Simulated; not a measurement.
System: MgCdTe₂, space group P-4m2, 4 atoms in the cell, relaxed with r2SCAN.

```cif
data_structure
_symmetry_space_group_name_H-M 'P 1'
_symmetry_Int_Tables_number 1
_cell_length_a 4.6130
_cell_length_b 4.6130
_cell_length_c 6.4856
_cell_angle_alpha 90.000
_cell_angle_beta 90.000
_cell_angle_gamma 90.000
_cell_volume 138.01
loop_
_atom_site_label
_atom_site_type_symbol
_atom_site_fract_x
_atom_site_fract_y
_atom_site_fract_z
_atom_site_occupancy
Mg1 Mg 0.50000 0.50000 0.50000 1
Cd1 Cd 0.00000 0.00000 0.00000 1
Te1 Te 0.00000 0.50000 0.25570 1
Te2 Te 0.50000 0.00000 0.74430 1
```

Method: PBE, built-in PAW set, no spin polarisation, no spin-orbit coupling, 6×6×4 k mesh, 420 eV cutoff, Fermi-Dirac smearing of 0.02 eV.

What will the density of states look like?

There is a gap; over the k points computed it is 1.46 eV (direct to within 0.02 eV). Within the window shown, the tallest peak of the filled states lies 1.2 eV under the valence-band top, at about 5.1 states per eV and cell.

Spin-orbit coupling is left out, which matters for Te. LDA, GGA and most meta-GGA functionals understate gaps. The cell comes from a database of computed structures, and whether it is the stable form of this composition wasn't checked.

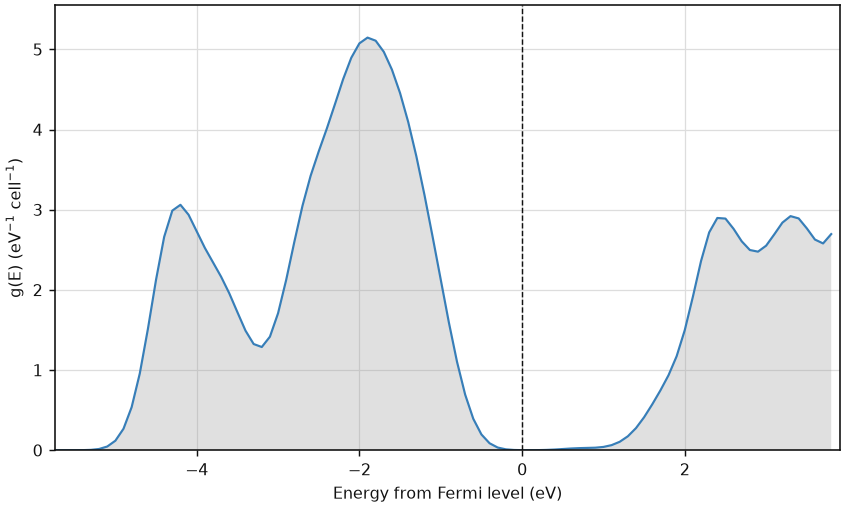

Density of states. Energies are counted from the Fermi level. The DOS curve is built from the levels of the k mesh with Gaussians 0.55 eV wide, which also blur the band edges; ripples of that width can come from the mesh.

Time and hardware: the PBE band structure behind this (4 atoms in its input) took 7.5 s on 2 threads of Intel Xeon 6975P-C (Granite Rapids). Launch command: `dft run input.yaml --threads 2 --pin off --max-ram 2211MiB --backend cpu --events-out ev --progress --plain --runs-dir out`. The host was shared, so the time is rough. The program was a development build.
